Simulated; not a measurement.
Given this structure:

```cif
data_structure
_symmetry_space_group_name_H-M 'P 1'
_symmetry_Int_Tables_number 1
_cell_length_a 5.4505
_cell_length_b 3.8541
_cell_length_c 17.5623
_cell_angle_alpha 90.000
_cell_angle_beta 90.000
_cell_angle_gamma 90.000
_cell_volume 368.92
loop_
_atom_site_label
_atom_site_type_symbol
_atom_site_fract_x
_atom_site_fract_y
_atom_site_fract_z
_atom_site_occupancy
Ga1 Ga 0.00000 0.00000 0.77432 1
Ga2 Ga 0.50000 0.50000 0.22568 1
Ga3 Ga 0.00000 0.00000 0.33541 1
Ga4 Ga 0.50000 0.50000 0.44514 1
Ga5 Ga 0.00000 0.00000 0.55486 1
Ga6 Ga 0.50000 0.50000 0.66459 1
P1 P 0.75000 0.00000 0.44514 1
P2 P 0.25000 0.50000 0.55486 1
P3 P 0.75000 0.00000 0.66459 1
P4 P 0.25000 0.50000 0.77432 1
P5 P 0.75000 0.00000 0.22568 1
P6 P 0.25000 0.50000 0.33541 1
```

Describe what this structure looks like.

The stoichiometry is GaP. With Z = 6, the cell contains 6 Ga, 6 P. Ga takes three kinds of site: two a cell with three P in a trigonal pyramidal arrangement at 2.36 Å; two a cell with four P in a tetrahedral arrangement at 2.36 Å; two a cell with four P in a tetrahedral arrangement at 2.36 Å. P takes three kinds of site: two a cell with four Ga in a tetrahedral arrangement at 2.36 Å; two a cell with four Ga in a tetrahedral arrangement at 2.36 Å; two a cell with three Ga in a trigonal pyramidal arrangement at 2.36 Å. The contacts within bonding distance build GaP layers parallel to (001).

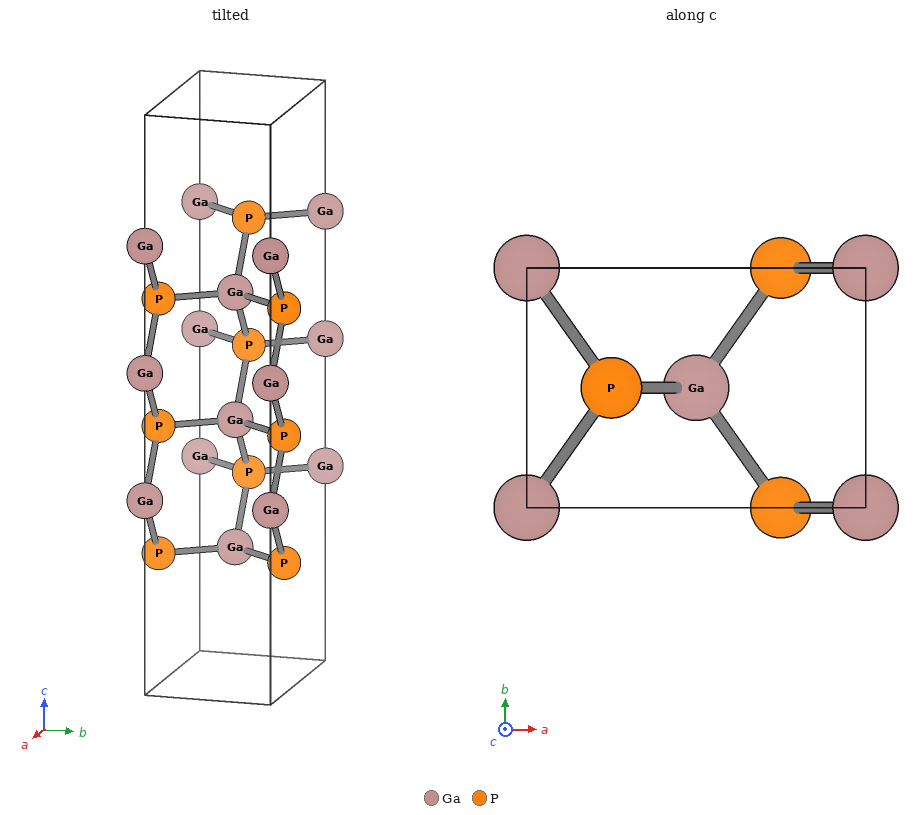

Ball-and-stick drawing of the structure, looking slightly off an axis and along the c axis. The outline marks the simulation cell. Colours: gallium pink, phosphorus orange.

The model was built from a structure as deposited in the Crystallography Open Database. The crystal was then opened or pressed together across a cut. It was the input of a calculation with the program.

At this level of theory the run's own cell isn't at rest (forces up to 2.1 eV/Å), so its distances can differ from those at equilibrium, the more so the softer the solid.

Run time: the r2SCAN single point behind this (12 atoms in its input) took 70 s of wall time on 2 threads of Arm Neoverse V2, with a peak memory of 1.4 GiB. Launch command: `dft run input.yaml --threads 2 --pin off --max-ram 5120MiB --backend cpu --events-out ev --progress --plain --runs-dir out`. The host was shared with other jobs. The program was a development build.
